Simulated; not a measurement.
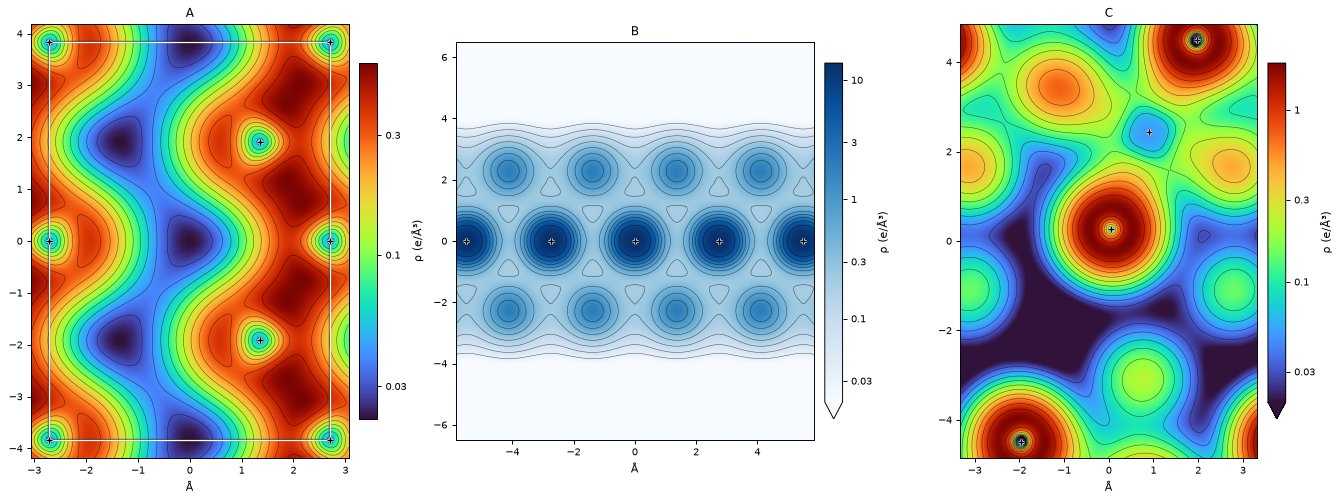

The valence electron density of 3 systems, each on a plane through atoms (crosses mark nuclei in the plane).

Theory: DFT PBE+D3(BJ), scalar-relativistic, plane waves, PAW.

System 1: Si, the (110) plane of the conventional cell. Space group Fd-3m.

```
Si
1.0
     5.42152    0.00000    0.00000
     0.00000    5.42152    0.00000
     0.00000    0.00000    5.42152
Si
8
Direct
  0.00000 0.00000 0.00000
  0.50000 0.50000 0.00000
  0.50000 0.00000 0.50000
  0.00000 0.50000 0.50000
  0.25000 0.25000 0.25000
  0.75000 0.75000 0.25000
  0.75000 0.25000 0.75000
  0.25000 0.75000 0.75000
```

System 2: AlCl3, the (101) plane of the conventional cell. Space group P1; changed on purpose from its base cell (atom 7 (Cl) moved +0.067 A along Cartesian [1 -1 0]); not relaxed (largest force 0.4 eV/Å).

```yaml
crystal:
  lattice:
    - [2.97067, -5.14243, 0.00049]
    - [2.97067, 5.14243, 0.00049]
    - [-1.93327, 0.00000, 5.88348]
  atoms:
    - { symbol: Al, position: [0.83343, 0.16657, 0.00000] }
    - { symbol: Al, position: [0.16657, 0.83343, 0.00000] }
    - { symbol: Cl, position: [0.06991, 0.42661, 0.77422] }
    - { symbol: Cl, position: [0.57339, 0.93009, 0.22578] }
    - { symbol: Cl, position: [0.93009, 0.57339, 0.22578] }
    - { symbol: Cl, position: [0.42661, 0.06991, 0.77422] }
    - { symbol: Cl, position: [0.22841, 0.21924, 0.22760] }
    - { symbol: Cl, position: [0.78412, 0.78412, 0.77240] }
```

System 3: Pd (slab), the (100) plane of the calculation cell, a cut from vacuum to vacuum. 

### Which map belongs to which system?

Panel A is system 1, Si: the plane holds Si. Si–Si (2.35 Å): ρ is about 0.57 e/Å³ halfway. Panel B is system 3, Pd: the plane holds Pd. Pd–Pd (2.75 Å): ρ is about 0.29 e/Å³ halfway. Panel C is system 2, AlCl3: the plane holds Al and Cl. Al–Cl (2.33 Å): the density is about 0.5 e/Å³ at the midpoint.

Wall time of the runs: PBE+D3(BJ) cell relaxation (2 atoms), 4.2 s on 2 threads of AMD EPYC 7R43 (Zen 3); PBE+D3(BJ) single point (8 atoms), 19 s on 2 threads of Arm Neoverse V2; PBE+D3(BJ) relaxation (12 atoms), 23 s on 4 threads of Arm Neoverse V2. Launch command of the longest: `dft run input.yaml --threads 4 --pin off --max-ram 10240MiB --backend cpu --events-out ev --progress --plain --runs-dir out`. Each time covers all that its run computed. The hosts were shared with other jobs. The program was a development build.
